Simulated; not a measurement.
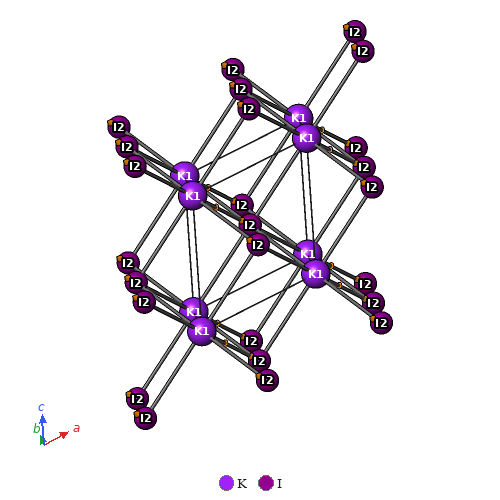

The system is KI (Fm-3m, No. 225; 2 atoms in the cell); the picture shows the reference structure; orange arrows give the pattern of the mode. The energy is mapped over a normal mode and a strain (zone-centre modes of the 2-atom cell of this scan) (x, y and z along the cube axes). Coordinates scanned: (1) amplitude of mode 6 (114 cm⁻¹), largest displacement in the unstrained cell; (2) equal normal strain along x and y. Nothing is relaxed (the pattern is fixed in fractional coordinates). The scan uses an 11 × 7 grid; 42 points were computed and 35 follow by symmetry. Points are written as (first, second). All energies are given in eV per cell relative to the lowest grid point. Computed with DFT LDA, scalar-relativistic, plane waves, PAW. Settings: cutoff 420 eV, k-mesh 6×6×6, gaussian smearing 0.05 eV, no spin polarisation.

Its coordinates:

```
CELL_PARAMETERS angstrom
0.00000 3.41093 3.41093
3.41093 0.00000 3.41093
3.41093 3.41093 0.00000
ATOMIC_POSITIONS crystal
K 0.00000 0.00000 0.00000
I 0.50000 0.50000 0.50000
```

Range: amplitude of mode 6 (114 cm⁻¹), largest displacement in the unstrained cell from −0.494 to 0.494 Å; equal normal strain along x and y from −4.00 to 4.00 %.

### What landscape does the calculation give?

The lowest grid point is at (0.000 Å, 0.00 %). It is the only kind of minimum in the scanned range. The highest grid point, (−0.494 Å, 4.00 %), lies 0.540 eV above the lowest. The gap on the k-mesh is 3.9 eV at the lowest point and runs from 3.6 to 4.2 eV over the map.

```csv
"second ↓, first →",−0.494,−0.395,−0.296,−0.198,−0.099,0.000,0.099,0.198,0.296,0.395,0.494
4.00,0.540,0.310,0.169,0.086,0.043,0.030,0.043,0.086,0.169,0.310,0.540
2.67,0.520,0.291,0.151,0.069,0.027,0.015,0.027,0.069,0.151,0.291,0.520
1.33,0.504,0.277,0.138,0.058,0.017,0.004,0.017,0.058,0.138,0.277,0.504
0.00,0.493,0.268,0.132,0.053,0.012,0.000,0.012,0.053,0.132,0.268,0.493
−1.33,0.488,0.266,0.132,0.055,0.016,0.004,0.016,0.055,0.132,0.266,0.488
−2.67,0.489,0.272,0.140,0.066,0.028,0.017,0.028,0.066,0.140,0.272,0.489
−4.00,0.499,0.286,0.159,0.087,0.051,0.040,0.051,0.087,0.159,0.286,0.499
```

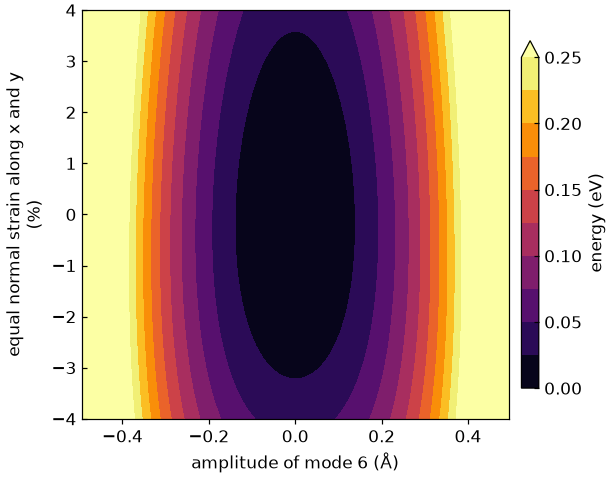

The picture shows filled contours, one colour for all values above the top of the scale. Between grid points the surface is interpolated.

Time for the 42 points that were run: 5 min on 1 thread of Arm Neoverse N1, on a shared host.
